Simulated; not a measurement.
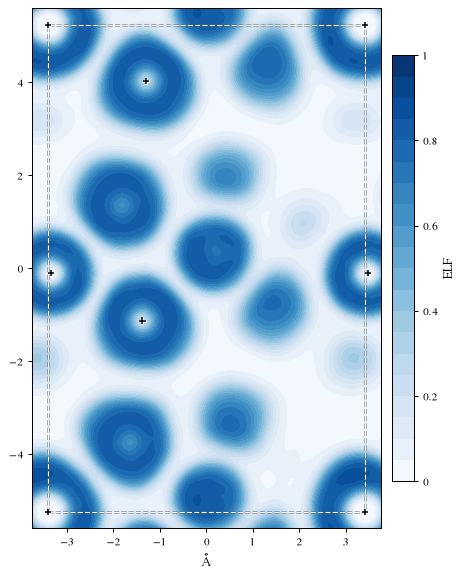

The ELF on a plane through atoms (crosses mark nuclei in the plane).

The calculation used an electronic-structure code, DFT PBE, scalar-relativistic, plane waves, PAW.

Candidates:
A. LaZr7O16 (cell with a defect), a = 6.82 Å, b = 7.38 Å, c = 7.38 Å, α = 90.58°, β = 116.25°, γ = 116.25°. Spin-polarised.
B. CdTe, a = 6.62 Å, b = 6.62 Å, c = 6.62 Å, α = 90.00°, β = 90.00°, γ = 90.00°. Space group F-43m; a structure from a database of computed crystals, not necessarily the ambient phase.
C. GdZr7O16 (cell charge −1, with a compensating background) (cell with a defect), a = 6.82 Å, b = 7.38 Å, c = 7.38 Å, α = 90.58°, β = 116.25°, γ = 116.25°. Spin-polarised.

Which candidate gave the map?

Answer. Candidate A: LaZr7O16 on the (011) plane of the calculation cell, which holds La, Zr and O.

Timing: 3 timed runs behind this (inputs of 2 to 24 atoms) needed 2.9 to 81 s of wall time each, on 8 threads of Arm Neoverse V1 or Arm Neoverse V2. The hosts were shared with other jobs. The program was a development build.
